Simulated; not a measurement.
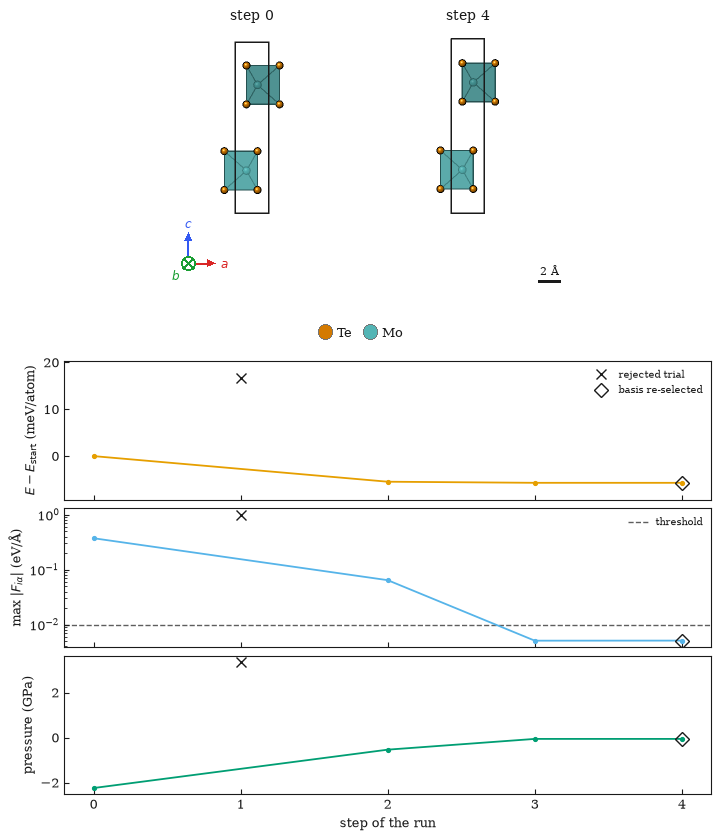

First and last geometry of a relaxation of crystalline Te2Mo (built on the Te2Mo-type type), with the history of the run. The picture is a polyhedral view of the cell of the calculation, seen along the b axis.

Case: volume × 1.070.

These are results of an electronic-structure code, DFT PBE, scalar-relativistic, plane waves, PAW, not measurements. (plane-wave cutoff 420 eV; k-point mesh 10 × 10 × 2; occupations gaussian; smearing width 0.05 eV; collinear spin; cell relaxed at fixed volume; force threshold 0.01 eV/Å; at most 40 steps)

### Read the history and describe the run.

It converged. The energy falls by 5.7 meV per atom in 2 accepted moves (4 points after the start). The largest force component goes from 0.37 to 0.0051 eV/Å. The pressure goes from −2.24 to −0.06 GPa. The line search rejected the trial step at point 1 of the run, counted from 0. The SCF was repeated once at an unchanged geometry on a basis and grid sized afresh for the cell, which shifted the energy by less than 0.05 meV per atom at most. The largest moves relative to the cell, 0.053 Å, are those of Te atoms. Mo stays in place. The drawn cell changes at constant volume: a = b 3.592 → 3.557 Å (−1.0 %), c 16.096 → 16.409 Å (+1.9 %). Among the contacts that change: Mo–Te 2.762 → 2.736 Å. The space group stays P6_3/mmc (No. 194). The program noted that the starting moments weren't kept.

| step | E − E(0), meV/atom | largest force component, eV/Å | pressure, GPa | note |
| --- | --- | --- | --- | --- |
| 0 | 0.00 | 0.3731 | -2.24 |  |
| 1 | 16.72 | 1.0014 | 3.36 | rejected |
| 2 | -5.47 | 0.0643 | -0.53 |  |
| 3 | -5.71 | 0.0051 | -0.06 |  |
| 4 | -5.71 | 0.0051 | -0.06 | same geometry, new basis |

Limits of the set-up: without a dispersion correction the spacing of layers or molecules that only dispersion holds together is unreliable.

The PBE fixed-volume relaxation behind this (6 atoms in its input) took 40 s (wall time) on 4 threads of Arm Neoverse V2, with a peak memory of 0.83 GiB. Command: `dft run input.yaml --threads 4 --pin off --max-ram 7168MiB --backend cpu --events-out ev --progress --plain --runs-dir out`. The host was shared, and the program was a development build.
